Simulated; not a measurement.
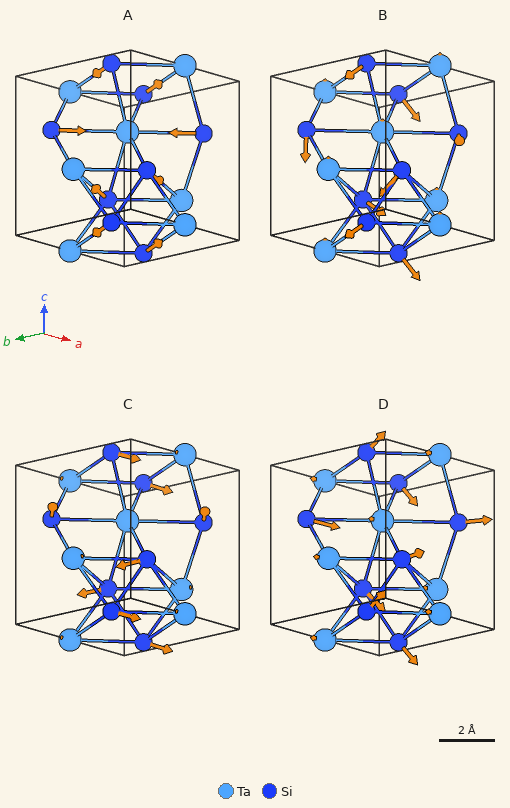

Modes of solid TaSi2, space group P6₄22 (No. 181), at the zone centre (one member of each degenerate set). The orange arrows are the displacements of the atoms (eigenvector over the root of the mass), of arbitrary overall length and sign. A ball-and-stick model of the cell of the calculation, seen from a free direction.

All numbers below come from DFT PBEsol, scalar-relativistic, plane waves, PAW.

Q: Which are infrared-active and which Raman-active?

A: A is A₁, Raman-active by symmetry (365 cm⁻¹). B is A₂, infrared-active by symmetry (234 cm⁻¹). C is B₁, silent by symmetry (neither infrared- nor Raman-active) (301 cm⁻¹). D is E₁, infrared- and Raman-active by symmetry (229 cm⁻¹). In a metal the free carriers screen the infrared response.

Cost: the PBEsol phonon run behind this needed 5.9 min on 2 threads of Arm Neoverse V2, with a peak memory of 1.8 GiB. The host was shared, so the time is rough. The program was a development build.
